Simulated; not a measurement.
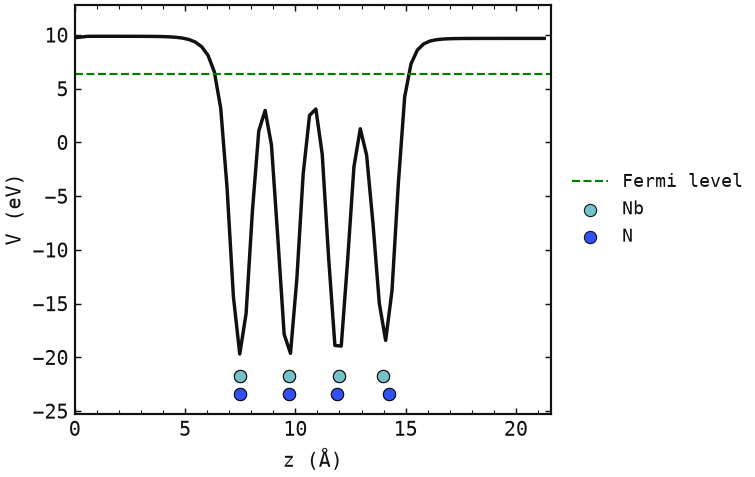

Write a caption with the findings.

Plane-averaged electrostatic potential energy of an electron across the slab; circles at the bottom mark the heights of the atoms (positions after relaxation). System: a (100) slab cut from NbN (Fm-3m), ended by NbN planes, 16 atoms in the cell, upper atoms moved at random (sigma 0.25 A), then relaxed. Computed with an electronic-structure code: DFT PBEsol, scalar-relativistic, plane waves, PAW, no spin polarisation, 6×11×1 k mesh, 420 eV cutoff, Gaussian smearing of 0.1 eV.

The work function is 3.35 eV at the right face and 3.55 eV at the left. The vacuum levels differ by 0.20 eV, so the slab carries a dipole along its normal. Atoms held fixed in the relaxation can make the faces differ, or add to their difference. The outermost atoms are 6.8 Å apart, which leaves 14.8 Å of vacuum in a cell 21.6 Å high.

The PBEsol relaxation behind this (16 atoms in its input) took 2.2 min on 4 threads of Intel Xeon 6975P-C (Granite Rapids), with a peak memory of 1.7 GiB. The host was shared, so the time is rough. The program was a development build.
